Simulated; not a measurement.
# SrF2: the cost of one run

Method: DFT r2SCAN, scalar-relativistic, plane waves, PAW.

## (1) Starting point

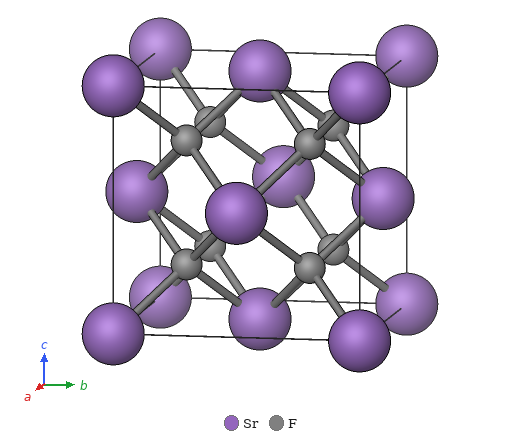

Start, viewed slightly off an axis; strontium purple, fluorine grey. Atoms on the faces are drawn again on the opposite ones. The cell drawn here is the conventional one, which holds 4 of the cells typed in the input.

Structure file:

```cif
data_structure
_symmetry_space_group_name_H-M 'P 1'
_symmetry_Int_Tables_number 1
_cell_length_a 4.0946
_cell_length_b 4.0946
_cell_length_c 4.0946
_cell_angle_alpha 60.000
_cell_angle_beta 60.000
_cell_angle_gamma 60.000
_cell_volume 48.54
loop_
_atom_site_label
_atom_site_type_symbol
_atom_site_fract_x
_atom_site_fract_y
_atom_site_fract_z
_atom_site_occupancy
Sr1 Sr 0.00000 0.00000 0.00000 1
F1 F 0.25000 0.25000 0.25000 1
F2 F 0.75000 0.75000 0.75000 1
```

This cell was relaxed beforehand with the same method: volume 16.18 Å³/atom, gap on the mesh 7.60 eV.

## (2) -1 GPa

input.yaml

```yaml
crystal:
  lattice:
    - [0.0, 2.9047843542, 2.9047843542]
    - [2.9047843542, 0.0, 2.9047843542]
    - [2.9047843542, 2.9047843542, 0.0]
  atoms:
    - { symbol: Sr, position: [0.0, 0.0, 0.0] }
    - { symbol: F, position: [0.25, 0.25, 0.25] }
    - { symbol: F, position: [0.75, 0.75, 0.75] }
basis:
  ecutwfc: 500
kpoints:
  mp_grid: { grid: [8, 8, 8] }
hamiltonian:
  xc: r2scan
scf:
  occupations: { method: gaussian, width: 0.02 }
output:
  forces: true
  stress: true
  eigenvalues: true
relax:
  adjacent_minimum: "off"
  f_tol: 0.008
  max_steps: 50
  cell: { stress_tol: 0.08, p_target: -1.0 }
```

Run with:

```
dft run input.yaml --threads 1 --pin off --max-ram 2560MiB --backend cpu --events-out ev --progress --plain --runs-dir out
```

Q: Estimate wall time and peak memory on 1 thread of Intel Xeon Platinum 8375C at 2.90GHz (Ice Lake), shared host.

About 12 s, with a peak of 0.5 GiB.
